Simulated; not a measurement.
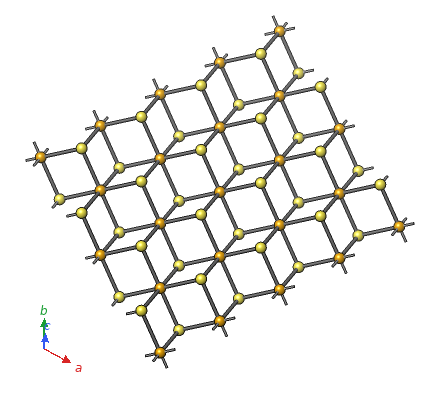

A cut-out of a periodic net derived from a crystal structure. Nodes are coloured by topological kind. One layer is drawn. Short stubs are edges that leave the cut-out.

Question: Classify the net: periodicity, connectivity, name.

Answer: A binodal (3,6)-connected, two-periodic (layers) net. It is the kgd net, known from the layers of CdI2 (1T type).

Question: Give point symbol and coordination sequence of each kind of node.

Answer: 3-connected node: 4^3, sequence 3, 12, 9, 24, 15, 36; 6-connected node: 4^6.6^6.8^3, sequence 6, 6, 18, 12, 30, 18.

Origin of the net. System NaYSe₂ (space group R-3m, No. 166); source of the atomic positions: the input geometry of an electronic-structure calculation (not necessarily at equilibrium). Bonds are taken as Se–Y below 3.2 Å; Na is left out of the net, as the electropositive filling of the structure. Simplification: prune 0- and 1-connected atoms, fold 2-connected ones into links. Se is a 3-connected node; Y is a 6-connected node, in the ratio 2:1.

The PBE single point behind this (16 atoms in its input) took 7.8 s of wall time on 4 threads (processor not recorded). Command: `dft run input.yaml --threads 4 --pin off --max-ram 5120MiB --backend cpu --events-out ev --progress --plain --runs-dir out`. The program was a development build.
